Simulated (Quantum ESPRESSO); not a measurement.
Electronic-structure run of NiPt (part 2 of 2)

NiPt (P4/mmm, 2 atoms in the cell); Kohn-Sham DFT of a periodic cell, r2SCAN, SG15 PBE 1.2, spin-polarised (Quantum ESPRESSO 7.5); cutoff 952.4 eV, 6×6×5 k-mesh, fermi-dirac of 0.05 eV, collinear spins. The structure derives from a Materials Project entry.

Geometry of the input (Å; fractional positions):
```
2.7099  0.0000  0.0000
0.0000  2.7099  0.0000
0.0000  0.0000  3.5783
Pt 0.0000  0.0000  0.0000
Ni 0.5000  0.5000  0.5000
```

Output, continued:
```
        k(   91) = (  -0.7810907  -0.7810907   0.2366148), wk =   0.0111111
        k(   92) = (  -0.7810907  -0.7810907   0.4732296), wk =   0.0111111

     Dense  grid:    14093 G-vectors     FFT dimensions: (  27,  27,  40)

     WARNING: libxc functional with ID  497 depends
      on external parameters: check the user_guide of
      QE if you need to modify them or to check their
      default values.

     WARNING: libxc functional with ID  498 depends
      on external parameters: check the user_guide of
      QE if you need to modify them or to check their
      default values.
     Generating pointlists ...
     new r_m :   0.2554 (alat units)  2.0436 (a.u.) for type    1
     new r_m :   0.2554 (alat units)  2.0436 (a.u.) for type    2

     Initial potential from superposition of free atoms

     starting charge      35.9416, renormalised to      36.0000
     Starting wfcs are random

     Self-consistent Calculation

     iteration #  1     ecut=    70.00 Ry     beta= 0.30
     Davidson diagonalization with overlap
     ethr =  1.00E-02,  avg # of iterations =  9.1

     total energy              =    -550.76213829 Ry
     estimated scf accuracy    <      24.00231195 Ry

     total magnetization       =     0.51 Bohr mag/cell
     absolute magnetization    =     0.53 Bohr mag/cell

     iteration #  2     ecut=    70.00 Ry     beta= 0.30
     Davidson diagonalization with overlap
     ethr =  1.00E-02,  avg # of iterations =  1.0

     total energy              =    -550.54078747 Ry
     estimated scf accuracy    <      15.86180799 Ry

     total magnetization       =     1.25 Bohr mag/cell
     absolute magnetization    =     1.31 Bohr mag/cell

     iteration #  3     ecut=    70.00 Ry     beta= 0.30
     Davidson diagonalization with overlap
     ethr =  1.00E-02,  avg # of iterations =  1.0

     total energy              =    -550.88697740 Ry
     estimated scf accuracy    <       8.58934171 Ry

     total magnetization       =     0.29 Bohr mag/cell
     absolute magnetization    =     0.34 Bohr mag/cell

     iteration #  4     ecut=    70.00 Ry     beta= 0.30
     Davidson diagonalization with overlap
     ethr =  1.00E-02,  avg # of iterations =  1.0

     total energy              =    -550.91070689 Ry
     estimated scf accuracy    <       0.81661949 Ry

     total magnetization       =     0.71 Bohr mag/cell
     absolute magnetization    =     0.80 Bohr mag/cell

     iteration #  5     ecut=    70.00 Ry     beta= 0.30
     Davidson diagonalization with overlap
     ethr =  2.27E-03,  avg # of iterations =  1.0

     total energy              =    -550.93789933 Ry
     estimated scf accuracy    <       0.01455210 Ry

     total magnetization       =     1.03 Bohr mag/cell
     absolute magnetization    =     1.13 Bohr mag/cell

     iteration #  6     ecut=    70.00 Ry     beta= 0.30
     Davidson diagonalization with overlap
     ethr =  4.04E-05,  avg # of iterations =  2.2

     total energy              =    -550.93901360 Ry
     estimated scf accuracy    <       0.00673927 Ry

     total magnetization       =     1.02 Bohr mag/cell
     absolute magnetization    =     1.14 Bohr mag/cell

     iteration #  7     ecut=    70.00 Ry     beta= 0.30
     Davidson diagonalization with overlap
     ethr =  1.87E-05,  avg # of iterations =  1.5

     total energy              =    -550.93969817 Ry
     estimated scf accuracy    <       0.00202380 Ry

     total magnetization       =     1.09 Bohr mag/cell
     absolute magnetization    =     1.25 Bohr mag/cell

     iteration #  8     ecut=    70.00 Ry     beta= 0.30
     Davidson diagonalization with overlap
     ethr =  5.62E-06,  avg # of iterations =  2.8

     total energy              =    -550.93984235 Ry
     estimated scf accuracy    <       0.00631959 Ry

     total magnetization       =     1.13 Bohr mag/cell
     absolute magnetization    =     1.30 Bohr mag/cell

     iteration #  9     ecut=    70.00 Ry     beta= 0.30
     Davidson diagonalization with overlap
     ethr =  5.62E-06,  avg # of iterations =  1.0

     total energy              =    -550.93981303 Ry
     estimated scf accuracy    <       0.00185787 Ry

     total magnetization       =     1.13 Bohr mag/cell
     absolute magnetization    =     1.32 Bohr mag/cell

     iteration # 10     ecut=    70.00 Ry     beta= 0.30
     Davidson diagonalization with overlap
     ethr =  5.16E-06,  avg # of iterations =  1.0

     total energy              =    -550.93990956 Ry
     estimated scf accuracy    <       0.00008840 Ry

     total magnetization       =     1.15 Bohr mag/cell
     absolute magnetization    =     1.35 Bohr mag/cell

     iteration # 11     ecut=    70.00 Ry     beta= 0.30
     Davidson diagonalization with overlap
     ethr =  2.46E-07,  avg # of iterations =  1.1

     total energy              =    -550.93990099 Ry
     estimated scf accuracy    <       0.00039971 Ry

     total magnetization       =     1.16 Bohr mag/cell
     absolute magnetization    =     1.35 Bohr mag/cell

     iteration # 12     ecut=    70.00 Ry     beta= 0.30
     Davidson diagonalization with overlap
     ethr =  2.46E-07,  avg # of iterations =  1.1

     total energy              =    -550.93991581 Ry
     estimated scf accuracy    <       0.00000825 Ry

     total magnetization       =     1.16 Bohr mag/cell
     absolute magnetization    =     1.36 Bohr mag/cell

     iteration # 13     ecut=    70.00 Ry     beta= 0.30
     Davidson diagonalization with overlap
     ethr =  2.29E-08,  avg # of iterations =  1.0

     total energy              =    -550.93991624 Ry
     estimated scf accuracy    <       0.00000276 Ry

     total magnetization       =     1.16 Bohr mag/cell
     absolute magnetization    =     1.36 Bohr mag/cell

     iteration # 14     ecut=    70.00 Ry     beta= 0.30
     Davidson diagonalization with overlap
     ethr =  7.67E-09,  avg # of iterations =  1.0

     total energy              =    -550.93991636 Ry
     estimated scf accuracy    <       0.00000054 Ry

     total magnetization       =     1.16 Bohr mag/cell
     absolute magnetization    =     1.36 Bohr mag/cell

     iteration # 15     ecut=    70.00 Ry     beta= 0.30
     Davidson diagonalization with overlap
     ethr =  1.51E-09,  avg # of iterations =  1.0

     total energy              =    -550.93991637 Ry
     estimated scf accuracy    <       0.00000013 Ry

     total magnetization       =     1.16 Bohr mag/cell
     absolute magnetization    =     1.36 Bohr mag/cell

     iteration # 16     ecut=    70.00 Ry     beta= 0.30
     Davidson diagonalization with overlap
     ethr =  3.61E-10,  avg # of iterations =  1.3

     total energy              =    -550.93991639 Ry
     estimated scf accuracy    <       0.00000005 Ry

     total magnetization       =     1.16 Bohr mag/cell
     absolute magnetization    =     1.36 Bohr mag/cell

     iteration # 17     ecut=    70.00 Ry     beta= 0.30
     Davidson diagonalization with overlap
     ethr =  1.27E-10,  avg # of iterations =  1.0

     Magnetic moment per site  (integrated on atomic sphere of radius R)
     atom   1 (R=0.255)  charge= 15.6056  magn=  0.4083
     atom   2 (R=0.255)  charge= 16.9606  magn=  0.8341

     End of self-consistent calculation

     Number of k-points >= 100: set verbosity='high' to print the bands.

     the Fermi energy is    21.4035 ev

!    total energy              =    -550.93991639 Ry
     estimated scf accuracy    <          5.8E-09 Ry
     smearing contrib. (-TS)   =      -0.00144672 Ry
     internal energy E=F+TS    =    -550.93846967 Ry

     The total energy is F=E-TS. E is the sum of the following terms:
     one-electron contribution =    -197.50090401 Ry
     hartree contribution      =     119.84390176 Ry
     xc contribution           =     -53.58048230 Ry
     ewald contribution        =    -419.70098512 Ry

     total magnetization       =     1.16 Bohr mag/cell
     absolute magnetization    =     1.36 Bohr mag/cell

     convergence has been achieved in  17 iterations

     Forces acting on atoms (cartesian axes, Ry/au):

     atom    1 type  1   force =    -0.00000002    0.00000001    0.00000001
     atom    2 type  2   force =     0.00000002   -0.00000001   -0.00000001

     Total force =     0.000000     Total SCF correction =     0.000000
     SCF correction compared to forces is large: reduce conv_thr to get better values

=------------------------------------------------------------------------------=
   JOB DONE.
=------------------------------------------------------------------------------=
```

File pp_potential.out:
```
This program is part of the open-source Quantum ESPRESSO suite
     for quantum simulation of materials; please cite
         "P. Giannozzi et al., J. Phys.:Condens. Matter 21 395502 (2009);
         "P. Giannozzi et al., J. Phys.:Condens. Matter 29 465901 (2017);
         "P. Giannozzi et al., J. Chem. Phys. 152 154105 (2020);
          URL
     in publications or presentations arising from this work. More details at

     ./tmp/pwscf.save/

     WARNING: libxc functional with ID  497 depends
      on external parameters: check the user_guide of
      QE if you need to modify them or to check their
      default values.

     WARNING: libxc functional with ID  498 depends
      on external parameters: check the user_guide of
      QE if you need to modify them or to check their
      default values.

     IMPORTANT: XC functional enforced from input :
     Exchange-correlation= R2SCAN
                           (   0   0   0   0   0 497 498)
     Any further DFT definition will be discarded
     Please, verify this is what you really want

     G-vector sticks info
     --------------------
     sticks:   dense  smooth     PW     G-vecs:    dense   smooth      PW
     Sum         593     593    177                14093    14093    2421

     Using Slab Decomposition

     Reading meta-gga kinetic term

     Calling punch_plot, plot_num =  11
     Writing data to file  potential.dat
     Reading data from file  potential.dat

     Writing data to be plotted to file potential.cube
     Plot Type: 3D                     Output format: Gaussian cube

=------------------------------------------------------------------------------=
   JOB DONE.
=------------------------------------------------------------------------------=
```

File pp_spin.out:
```
This program is part of the open-source Quantum ESPRESSO suite
     for quantum simulation of materials; please cite
         "P. Giannozzi et al., J. Phys.:Condens. Matter 21 395502 (2009);
         "P. Giannozzi et al., J. Phys.:Condens. Matter 29 465901 (2017);
         "P. Giannozzi et al., J. Chem. Phys. 152 154105 (2020);
          URL
     in publications or presentations arising from this work. More details at

     ./tmp/pwscf.save/

     WARNING: libxc functional with ID  497 depends
      on external parameters: check the user_guide of
      QE if you need to modify them or to check their
      default values.

     WARNING: libxc functional with ID  498 depends
      on external parameters: check the user_guide of
      QE if you need to modify them or to check their
      default values.

     IMPORTANT: XC functional enforced from input :
     Exchange-correlation= R2SCAN
                           (   0   0   0   0   0 497 498)
     Any further DFT definition will be discarded
     Please, verify this is what you really want

     G-vector sticks info
     --------------------
     sticks:   dense  smooth     PW     G-vecs:    dense   smooth      PW
     Sum         593     593    177                14093    14093    2421

     Using Slab Decomposition

     Reading meta-gga kinetic term

     Calling punch_plot, plot_num =   6
     Writing data to file  spin.dat
     Reading data from file  spin.dat

     Writing data to be plotted to file spin.cube
     Plot Type: 3D                     Output format: Gaussian cube

=------------------------------------------------------------------------------=
   JOB DONE.
=------------------------------------------------------------------------------=
```

File pp_elf.out:
```
This program is part of the open-source Quantum ESPRESSO suite
     for quantum simulation of materials; please cite
         "P. Giannozzi et al., J. Phys.:Condens. Matter 21 395502 (2009);
         "P. Giannozzi et al., J. Phys.:Condens. Matter 29 465901 (2017);
         "P. Giannozzi et al., J. Chem. Phys. 152 154105 (2020);
          URL
     in publications or presentations arising from this work. More details at

     ./tmp/pwscf.save/

     WARNING: libxc functional with ID  497 depends
      on external parameters: check the user_guide of
      QE if you need to modify them or to check their
      default values.

     WARNING: libxc functional with ID  498 depends
      on external parameters: check the user_guide of
      QE if you need to modify them or to check their
      default values.

     IMPORTANT: XC functional enforced from input :
     Exchange-correlation= R2SCAN
                           (   0   0   0   0   0 497 498)
     Any further DFT definition will be discarded
     Please, verify this is what you really want

     G-vector sticks info
     --------------------
     sticks:   dense  smooth     PW     G-vecs:    dense   smooth      PW
     Sum         593     593    177                14093    14093    2421

     Using Slab Decomposition

     Reading meta-gga kinetic term

     Calling punch_plot, plot_num =   8
     Message from routine do_elf_kin:
     elf/kin + US not fully implemented
     Writing data to file  elf.dat
     Reading data from file  elf.dat

     Writing data to be plotted to file elf.cube
     Plot Type: 3D                     Output format: Gaussian cube

=------------------------------------------------------------------------------=
   JOB DONE.
=------------------------------------------------------------------------------=
```

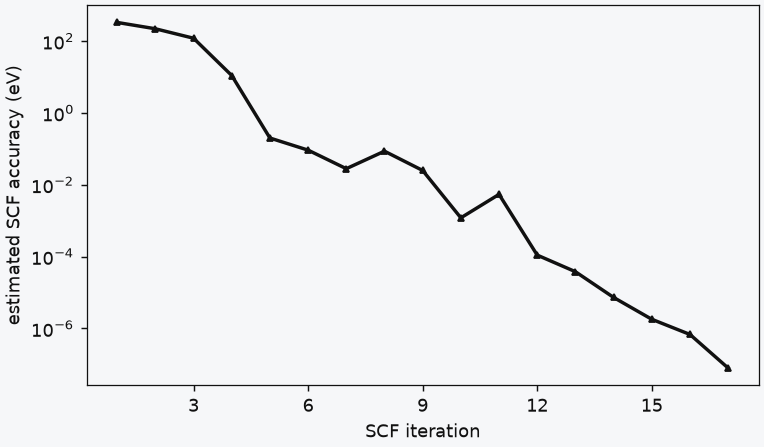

Figure 1. Convergence of the self-consistent field: estimated SCF accuracy against the iteration. The field takes 17 iterations in all.

Run time: the r2SCAN band structure behind this (2 atoms in its input) took 15 min on one thread of Arm Neoverse V1. The host was shared with other jobs.
